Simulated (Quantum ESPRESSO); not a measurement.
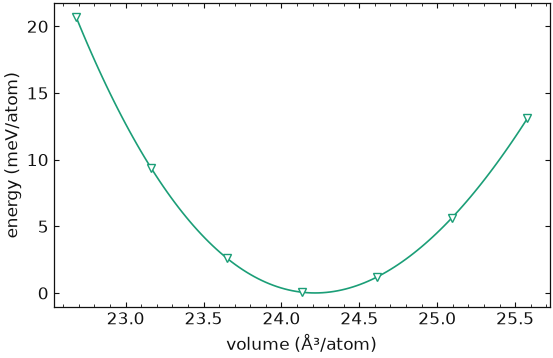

Caption: Energy against volume for GaSe, space group P6_3/mmc (No. 194).

A third-order Birch–Murnaghan fit gives V0 = 24.22 Å³/atom, B0 = 60.5 GPa and B′ = 4.5. The energy is 20.69 meV/atom at volume 22.68 Å³/atom and 13.09 meV/atom at 25.58 Å³/atom; the lowest computed point is at volume 24.13 Å³/atom (0.06 meV/atom), in a single well.

How it was computed, with Quantum ESPRESSO 7.5: plane-wave DFT, no spin polarisation; energies at scaled volumes of the given cell, shape and fractions fixed, counted from the fit's minimum, third-order Birch-Murnaghan fit. Level: PBEsol.

k mesh 6×6×1; occupations Fermi–Dirac; smearing width 0.05 eV; potentials GBRV 1.5 PBEsol; wave cutoff 761.9 eV; density cutoff 6095 eV.

Structure:
```xyz
8
Lattice="3.7420 0.0000 0.0000 -1.8710 3.2407 0.0000 0.0000 0.0000 15.9190" Properties=species:S:1:pos:R:3 pbc="T T T"
Se    1.8710    1.0802    6.3676
Se    0.0000    2.1604   14.3271
Se    1.8710    1.0802    1.5919
Se    0.0000    2.1604    9.5514
Ga    1.8710    1.0802   13.1013
Ga    0.0000    2.1604    5.1418
Ga    1.8710    1.0802   10.7772
Ga    0.0000    2.1604    2.8177
```

Caveats: coarse mesh; the atomic fractions, and in a volume scan the shape, are frozen while scaling, which makes layered, chain and framework solids too stiff.

The PBEsol equation of state behind this (8 atoms in its input) needed 9.1 min on 2 MPI ranks of Intel Xeon Platinum 8488C (Sapphire Rapids). Command: `OMP_NUM_THREADS=1 mpirun -n 2 pw.x -nk 2 -in pw.in > pw.out`. The host was shared with other jobs.
